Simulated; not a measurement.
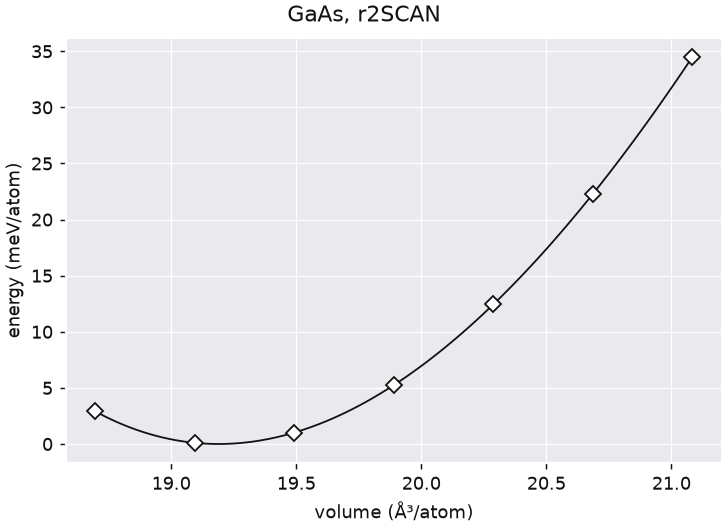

The picture above shows the energy against volume for GaAs, space group Pmm2 (No. 25).

Cell as given: a = 2.675 Å, b = 5.269 Å, c = 2.822 Å, α = 90.00°, β = 90.00°, γ = 90.00°; 2 atoms.

Calculation: plane-wave DFT, no spin polarisation; energies at scaled volumes of the given cell, shape and fractions fixed, counted from the fit's minimum, third-order Birch-Murnaghan fit. Level: r2SCAN.

- k mesh: 10×5×9
- occupations: Fermi–Dirac
- smearing width: 0.05 eV
- potentials: built-in PAW
- wave cutoff: 500 eV
- density cutoff: 2000 eV

This calculation gives: equilibrium volume 19.19 Å³/atom and bulk modulus 70.1 GPa.

Now the level changes from r2SCAN to PBEsol. The second calculation uses wave cutoff 420.0 eV. What happens?

The equilibrium volume falls from 19.19 to 18.81 Å³/atom (−2.0 %) and the bulk modulus rises from 70.1 to 72.0 GPa (+2.7 %).

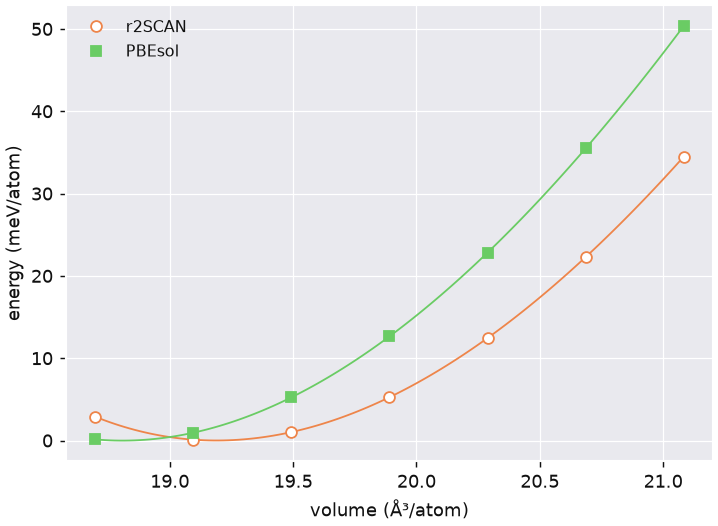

The two results together.

For both, limits of the calculation: the atomic fractions, and in a volume scan the shape, are frozen while scaling, which makes layered, chain and framework solids too stiff.

V0 and the bulk modulus come from third-order Birch–Murnaghan fits.

Wall-clock times with 2 atoms in the input: PBEsol single point (7 runs), 1.9 to 2.6 s each; r2SCAN single point (7 runs), 4.1 to 5.2 s each; PBEsol equation of state, 15 s; r2SCAN equation of state, 31 s. They ran on 2 threads of Intel Xeon Platinum 8488C (Sapphire Rapids). This isn't a like-for-like benchmark. The hosts were shared, so the times are rough. The program was a development build.
